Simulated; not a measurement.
**Single-point calculation of Ga6H3N6Cl (part 2 of 2)**

Continued. System: Ga6H3N6Cl (slab, 32 atoms in the cell). Method: DFT PBE+D3(BJ), scalar-relativistic, plane waves, PAW, no spin polarisation; cutoff 420 eV, 3×3×1 k-mesh, Gaussian smearing of 0.05 eV. The structure derives from an entry of the Crystallography Open Database. It belongs to a series of runs on one base structure; here: the slab at its places in the relaxed adsorbed structure.

Output, continued
```
  k-point 1: bands = ["-17.1245", "-17.0294", "-16.8022", "-16.7025", "-16.5379", "-16.3163", "-16.2336", "-16.2119", "-16.1874", "-16.1266", "-16.1141", "-15.9882", "-15.3187", "-15.0052", "-14.7578", "-14.7203", "-14.7060", "-14.7037", "-14.6841", "-14.6784", "-14.6783", "-14.6718", "-14.6526", "-14.6460", "-14.6442", "-14.6290", "-14.6288", "-14.6181", "-14.6094", "-14.6064", "-14.5897", "-14.5887", "-14.5686", "-14.5474", "-14.5358", "-14.5269", "-14.5220", "-14.5058", "-14.4972", "-14.4786", "-14.4741", "-14.4591", "-14.4580", "-14.4484", "-14.4309", "-14.4279", "-14.4222", "-14.4220", "-14.4162", "-14.4080", "-14.4015", "-14.3915", "-14.3688", "-14.3537", "-14.3386", "-14.2263", "-14.2063", "-14.1847", "-14.1464", "-14.1222", "-14.0679", "-14.0629", "-14.0576", "-13.9720", "-13.8088", "-13.7306", "-13.6875", "-13.5432", "-13.2790", "-13.2487", "-13.1655", "-13.1349", "-12.7684", "-12.6686", "-8.1271", "-7.8808", "-7.8541", "-7.8069", "-7.4316", "-7.3666", "-7.1638", "-7.1612", "-6.8783", "-6.6993", "-6.3495", "-6.3424", "-6.1243", "-5.5909", "-4.5150", "-4.5036", "-4.4523", "-4.2020", "-4.0133", "-3.9965", "-3.9149", "-3.7304", "-3.6772", "-3.4196", "-3.3761", "-3.3300", "-3.2334", "-3.0445", "-3.0152", "-2.8996", "-2.7740", "-2.6949", "-2.6665", "-2.6431", "-2.5236", "-2.4558", "-2.4401", "-2.2891", "-2.1972", "-2.0923", "-1.8735", "-1.7799", "-1.7325", "-0.5946", "2.5541", "2.8638", "3.1467", "3.3350", "3.4369", "3.4791", "3.8591", "4.0553", "4.1263", "4.1550", "4.4984", "4.7870", "4.8654", "5.1550", "5.4802", "5.5290", "5.8305", "5.9491", "5.9802", "6.1598", "6.3054", "6.3329", "6.6086", "6.6508", "6.6622", "6.7643", "6.8827", "6.9378", "6.9895", "6.9931", "7.1049", "7.1515"]
  k-point 2: bands = ["-17.1393", "-17.0500", "-16.9162", "-16.8364", "-16.5816", "-16.4082", "-16.2451", "-16.2150", "-16.1838", "-16.1404", "-16.1161", "-16.0497", "-15.2879", "-15.0336", "-14.7436", "-14.7257", "-14.6994", "-14.6963", "-14.6940", "-14.6688", "-14.6676", "-14.6665", "-14.6557", "-14.6446", "-14.6291", "-14.6214", "-14.6076", "-14.5937", "-14.5917", "-14.5886", "-14.5792", "-14.5598", "-14.5517", "-14.5371", "-14.5306", "-14.5259", "-14.5223", "-14.5127", "-14.5072", "-14.4984", "-14.4950", "-14.4882", "-14.4825", "-14.4668", "-14.4552", "-14.4474", "-14.4383", "-14.4252", "-14.4231", "-14.4110", "-14.3870", "-14.3856", "-14.3780", "-14.3680", "-14.3620", "-14.2359", "-14.2213", "-14.1980", "-14.1907", "-14.1309", "-14.1106", "-14.0870", "-14.0753", "-13.9733", "-13.9585", "-13.7231", "-13.6628", "-13.4501", "-13.1262", "-12.9735", "-12.7923", "-12.7617", "-12.5898", "-12.5677", "-7.7383", "-7.5288", "-7.5172", "-7.2922", "-7.1747", "-7.1605", "-7.0814", "-7.0682", "-6.8577", "-6.6235", "-6.2482", "-5.7866", "-5.7590", "-5.5592", "-5.3689", "-5.3007", "-5.2004", "-4.8158", "-4.7966", "-4.7397", "-4.5836", "-4.3522", "-3.9590", "-3.8916", "-3.8342", "-3.6527", "-3.5417", "-3.3553", "-3.1459", "-3.0066", "-2.9318", "-2.8902", "-2.7299", "-2.6785", "-2.4896", "-2.4061", "-2.2528", "-2.1970", "-1.9905", "-1.9448", "-1.8640", "-1.7037", "-1.5846", "-1.3038", "2.3699", "3.5177", "3.6842", "3.8637", "4.0783", "4.3297", "4.4552", "4.5813", "4.7216", "4.7778", "4.7979", "5.1704", "5.2819", "5.3671", "5.4256", "5.4613", "5.5275", "5.7231", "5.9005", "5.9530", "6.2496", "6.3079", "6.3904", "6.4907", "6.5321", "6.6334", "6.7033", "6.7853", "6.8377", "7.0296", "7.1510", "7.2175"]
  k-point 3: bands = ["-17.0300", "-16.9391", "-16.8689", "-16.7705", "-16.4609", "-16.3041", "-16.2531", "-16.2079", "-16.1779", "-16.1514", "-16.0903", "-16.0209", "-15.2884", "-15.0290", "-14.7436", "-14.6968", "-14.6946", "-14.6885", "-14.6775", "-14.6744", "-14.6694", "-14.6608", "-14.6483", "-14.6397", "-14.6373", "-14.6278", "-14.6242", "-14.6114", "-14.6072", "-14.5979", "-14.5894", "-14.5777", "-14.5601", "-14.5524", "-14.5479", "-14.5171", "-14.5114", "-14.5075", "-14.5003", "-14.4975", "-14.4816", "-14.4772", "-14.4647", "-14.4596", "-14.4545", "-14.4483", "-14.4333", "-14.4200", "-14.4135", "-14.4088", "-14.3968", "-14.3914", "-14.3784", "-14.3605", "-14.3381", "-14.2232", "-14.2013", "-14.1704", "-14.1441", "-14.1093", "-14.0985", "-14.0769", "-14.0673", "-13.9624", "-13.9181", "-13.8475", "-13.7074", "-13.5430", "-13.5185", "-13.1430", "-13.1306", "-13.0936", "-12.9432", "-12.7751", "-7.9697", "-7.7335", "-7.7119", "-7.5342", "-7.2479", "-7.0735", "-6.8972", "-6.7001", "-6.6577", "-6.6384", "-6.2937", "-5.9449", "-5.7457", "-5.4088", "-4.9543", "-4.8033", "-4.5034", "-4.3567", "-4.2722", "-4.2289", "-4.0346", "-3.9647", "-3.8243", "-3.6523", "-3.5651", "-3.4911", "-3.4421", "-3.2582", "-3.2160", "-3.0249", "-2.9309", "-2.8688", "-2.7252", "-2.6736", "-2.5707", "-2.5612", "-2.4549", "-2.3464", "-2.2672", "-2.1553", "-2.1147", "-1.9628", "-1.8376", "-1.3040", "3.1311", "3.4133", "3.5373", "3.7005", "3.8475", "4.2037", "4.2773", "4.5173", "4.5927", "4.7814", "4.8886", "5.0374", "5.2243", "5.3862", "5.4795", "5.6630", "5.7839", "5.8767", "6.0653", "6.0855", "6.1719", "6.3007", "6.3801", "6.5551", "6.6278", "6.7322", "6.8691", "6.8808", "6.9868", "7.0119", "7.1351", "7.1803"]
```

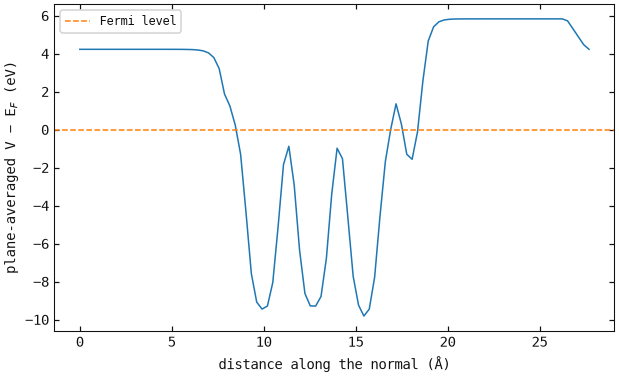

Plane average of the electrostatic potential energy of an electron across the cell, from the Fermi level. The vacuum level lies 5.83 eV above the Fermi level on the upper side and 4.23 eV on the lower.

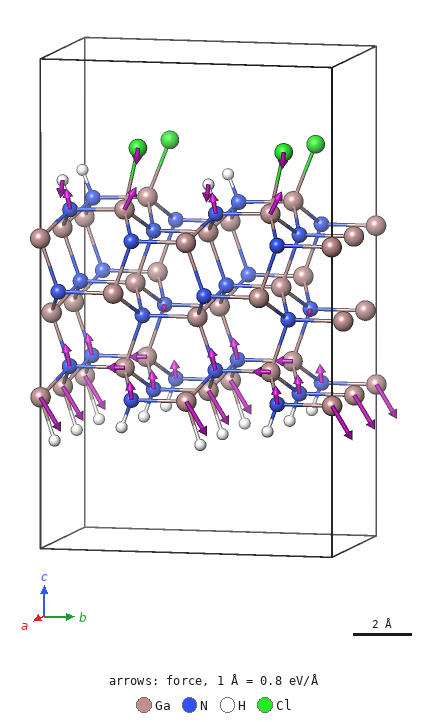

Forces on the atoms as pink arrows (ball-and-stick view of the 1 × 2 repeat of the cell, with the vacuum cut short, seen slightly off an axis); the smallest are left out. The largest act on Ga1, Ga2 (1.12 eV/Å); Ga22 (0.73 eV/Å); N7 (0.65 eV/Å); N8 (0.65 eV/Å), among others. Atoms are counted from 1 in the order of the input and aren't labelled in the picture. The geometry is not a stationary point of this energy.

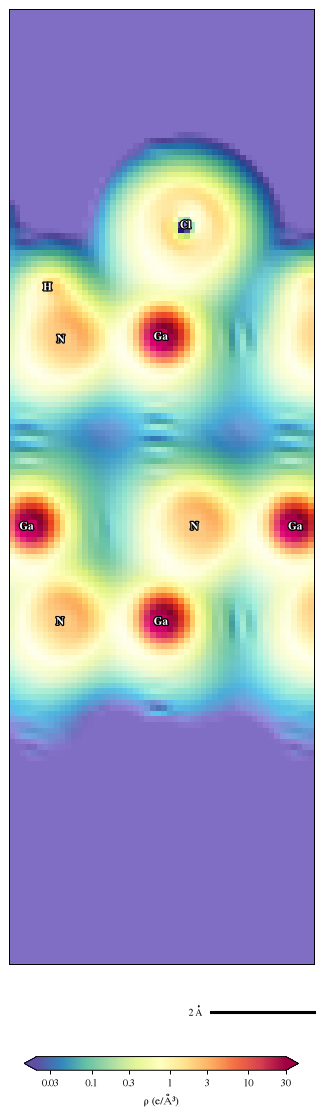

Valence electron density on the (100) plane of the calculation cell, a cut from vacuum to vacuum. Atoms in the plane: Ga, N, Cl and H. N–H (1.04 Å): ρ at the midpoint is about 2.7 e/Å³, with its minimum of 2.1 e/Å³ about 0.8 Å from N. Ga–N (1.96 Å): ρ at the midpoint is about 0.72 e/Å³. Ga–Cl (2.21 Å): the density is about 0.65 e/Å³ at the midpoint. The density dies away to nearly zero in the vacuum. In a PAW calculation such maps are meaningful between the atoms, not at the nuclei.

The run was set up as follows.

Input
```yaml
crystal:
  lattice:
    - [6.3931260408, 0.0, 0.0]
    - [0.0, 5.2085710259, 0.0]
    - [0.0, 0.0, 27.980993505]
  atoms:
    - { symbol: Ga, position: [0.5, 0.0008110334, 0.3382223873] }
    - { symbol: Ga, position: [0.0, 0.0008110334, 0.3382223873] }
    - { symbol: "N", position: [0.5, 0.6241889666, 0.3382223873] }
    - { symbol: "N", position: [0.0, 0.6241889666, 0.3382223873] }
    - { symbol: Ga, position: [0.75, 0.5008110334, 0.3712007823] }
    - { symbol: Ga, position: [0.25, 0.5008110334, 0.3712007823] }
    - { symbol: "N", position: [0.75, 0.1241889666, 0.3712007823] }
    - { symbol: "N", position: [0.25, 0.1241889666, 0.3712007823] }
    - { symbol: Ga, position: [0.75, 0.0008110334, 0.4371575727] }
    - { symbol: Ga, position: [0.25, 0.0008110334, 0.4371575727] }
    - { symbol: "N", position: [0.75, 0.6241889666, 0.4371575727] }
    - { symbol: "N", position: [0.25, 0.6241889666, 0.4371575727] }
    - { symbol: Ga, position: [0.0003022874, 0.4990362543, 0.4703933425] }
    - { symbol: Ga, position: [0.4996977126, 0.4990362543, 0.4703933425] }
    - { symbol: "N", position: [0.0002813187, 0.1229376073, 0.4706667064] }
    - { symbol: "N", position: [0.4997186813, 0.1229376073, 0.4706667064] }
    - { symbol: Ga, position: [0.0008930054, -0.0019985695, 0.536439745] }
    - { symbol: Ga, position: [0.4991069946, -0.0019985695, 0.536439745] }
    - { symbol: "N", position: [0.0005530045, 0.624066483, 0.5362967159] }
    - { symbol: "N", position: [0.4994469955, 0.624066483, 0.5362967159] }
    - { symbol: Ga, position: [0.25, 0.506212085, 0.5709579915] }
    - { symbol: Ga, position: [0.75, 0.5006532382, 0.568689671] }
    - { symbol: "N", position: [0.25, 0.132133344, 0.5679252058] }
    - { symbol: "N", position: [0.75, 0.1270258788, 0.5668055601] }
    - { symbol: H, position: [0.5000163567, 0.0967867388, 0.284666584] }
    - { symbol: H, position: [-1.63567e-05, 0.0967867388, 0.284666584] }
    - { symbol: H, position: [0.4999503069, 0.5571404331, 0.3038148733] }
    - { symbol: H, position: [4.96931e-05, 0.5571404331, 0.3038148733] }
    - { symbol: Cl, position: [0.25, 0.6597058478, 0.6430127754] }
    - { symbol: Cl, position: [0.75, 0.5926095279, 0.6458846052] }
    - { symbol: H, position: [0.25, 0.0594465915, 0.6023210258] }
    - { symbol: H, position: [0.75, 0.0761288319, 0.6028664692] }
basis:
  ecutwfc: 420
kpoints:
  mp_grid: { grid: [3, 3, 1] }
hamiltonian:
  xc: pbe
  dispersion: d3bj
scf:
  occupations: { method: gaussian, width: 0.05 }
output:
  forces: true
  eigenvalues: true
  write_density: true
  volumetric_format: npy
efield:
  axis: 3
  dipole_correction: true
  ramp_width: 0.04
```

Run as:
```bash
dft run input.yaml --threads 8 --pin off --max-ram 20480MiB --backend cpu --events-out ev --progress --plain --runs-dir out
```

Key numbers

- outcome: converged
- electrons treated: 236
- free energy: −52278.0352 eV
- vacuum level above the Fermi level, top face: 5.83 eV
- vacuum level above the Fermi level, bottom face: 4.23 eV
- Fermi energy: 0.419 eV
- gap on the k-point mesh: 2.03 eV
- work function (upper face): 5.83 eV
- largest force (length of the vector): 1.117 eV/Å
- hardware: 8 threads of AMD EPYC (Zen 3), 189 GiB of memory available, shared host
- wall time: 32 s (CPU time 3.6 min)
- peak memory: 2.6 GiB
